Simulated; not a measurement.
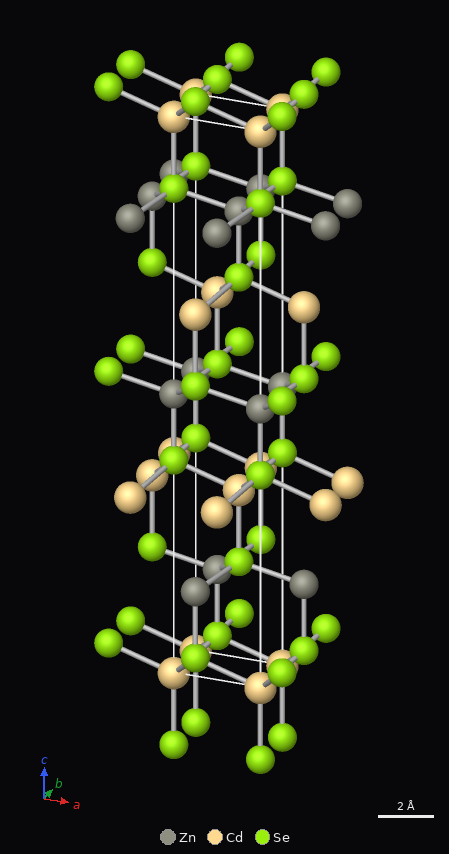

Crystal structure, ball-and-stick style, seen slightly off an axis. The frame is the conventional unit cell; atoms at its boundary are shown with their periodic copies. Bonds that leave the box are completed with the atoms at their other ends.

ZnCdSe₂, space group R3m (No. 160), a = 4.208 Å, b = 4.208 Å, c = 20.786 Å, α = 90.00°, β = 90.00°, γ = 120.00°. Provenance: a structure listed in the Materials Project. Earlier steps of the study may have refined or changed the cell and positions. It went into a calculation with the program.

This one geometry was computed with an electronic-structure code (DFT, plane waves, PAW) at four levels of theory: PBE, r2SCAN, LDA and PBE with spin-orbit coupling.

> Which level gives the highest pressure at this volume, and what does that say about its equilibrium volume?

Highest: PBE (0.0 GPa) and PBE with spin-orbit coupling (0.0 GPa), which points to the largest equilibrium volume. Lowest, with the smallest volume: LDA (-4.7 GPa). Levels within 0.5 GPa of each other can't be told apart.

> How does the band gap change with the level of theory?

LDA: a gap of 0.36 eV, direct; PBE with spin-orbit coupling: a gap of 0.49 eV, direct; PBE: a gap of 0.61 eV, direct; r2SCAN: a gap of 1.11 eV, direct.

> Collect the results in a table.

| level | cutoff (eV) | k-mesh of the run's cell | gap (eV) | pressure (GPa) |
| --- | --- | --- | --- | --- |
| PBE | 420 | 9×9×9 | 0.61 | 0.0 |
| r2SCAN | 500 | 9×9×9 | 1.11 | -1.8 |
| LDA | 420 | 9×9×9 | 0.36 | -4.7 |
| PBE with spin-orbit coupling | 420 | 9×9×9 | 0.49 | 0.0 |

Gaps are taken on the k-mesh, the band path or extra points of each run.

Wall times with 4 atoms in the input: PBE single point, 93 s; LDA single point, 94 s; PBE single point with spin-orbit coupling, 2.4 min; r2SCAN single point, 3.6 min. They ran on one thread of Intel Xeon 6975P-C (Granite Rapids). Launch command: `dft run input.yaml --threads 1 --pin off --max-ram 2560MiB --backend cpu --events-out ev --progress --plain --runs-dir out`. This isn't a like-for-like benchmark. The hosts were shared with other jobs. The program was a development build.
